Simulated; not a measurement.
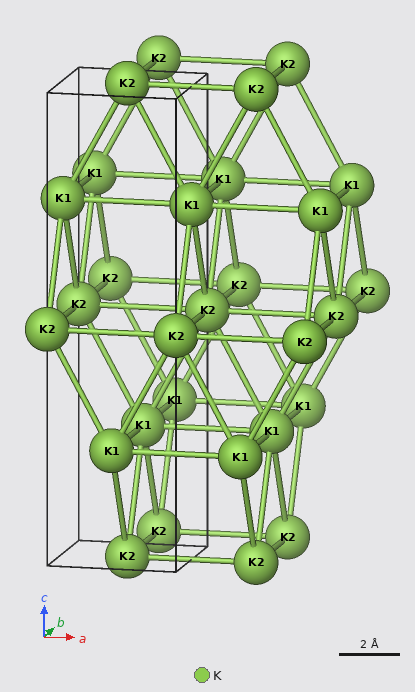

Reference structure: a symmetric starting cell of K. A ball-and-stick model of the conventional cell (2 times the calculation's cell), repeated 2 × 2 × 1 with one cell outlined, seen slightly off an axis. Lengths and directions refer to the drawn axes.

The calculation used DFT PBE, scalar-relativistic, plane waves, PAW. Set-up: plane-wave cutoff 420 eV; k-point mesh 14 × 14 × 14; occupations gaussian; smearing width 0.1 eV; no spin polarisation.

Change: The cell is strained by +0.5 % along c and −2.5 % across it (volume −4.5 %), the atoms keeping their fractional coordinates. No relaxation follows. The starting cell wasn't computed here and needn't be at equilibrium, so the pressure needn't be due to the change alone.

The input:
```yaml
crystal:
  lattice:
    - [-2.1523542937, 2.1523542937, 8.0840858188]
    - [2.1523542937, -2.1523542937, 8.0840858188]
    - [2.1523542937, 2.1523542937, -8.0840858188]
  atoms:
    - { symbol: K, position: [0.25, 0.75, 0.5] }
    - { symbol: K, position: [0.5, 0.5, 0.0] }
basis:
  ecutwfc: 420
kpoints:
  mp_grid: { grid: [14, 14, 14] }
hamiltonian:
  xc: pbe
scf:
  occupations: { method: gaussian, width: 0.1 }
output:
  forces: true
  stress: true
  eigenvalues: true
```

> Predict the response.

The pressure is 0.1 GPa (not all of it need come from the change, since the unchanged cell can be under pressure at this level too). The principal stresses (compression positive) are 0.0 GPa along c and 0.1 GPa across it. All forces vanish by symmetry. Near-neighbour distances before and after: K–K 4.416 → 4.305 Å, K–K 4.589 → 4.579 Å. The space group stays I4_1/amd (No. 141).

Drawn alike, the variant:

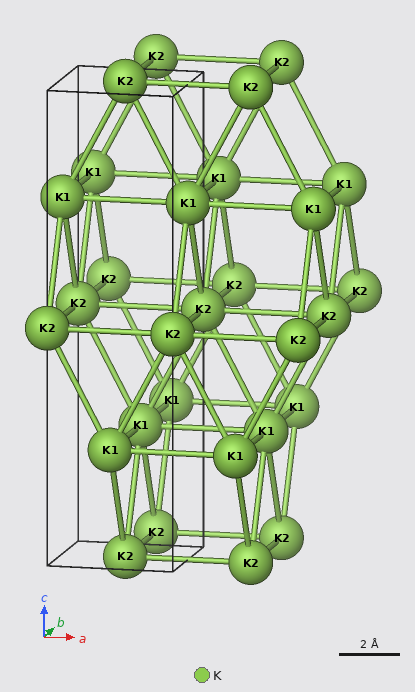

Run time: the PBE single point behind this (2 atoms in its input) took 19 s of wall time on one thread (processor not recorded). The program was a development build.
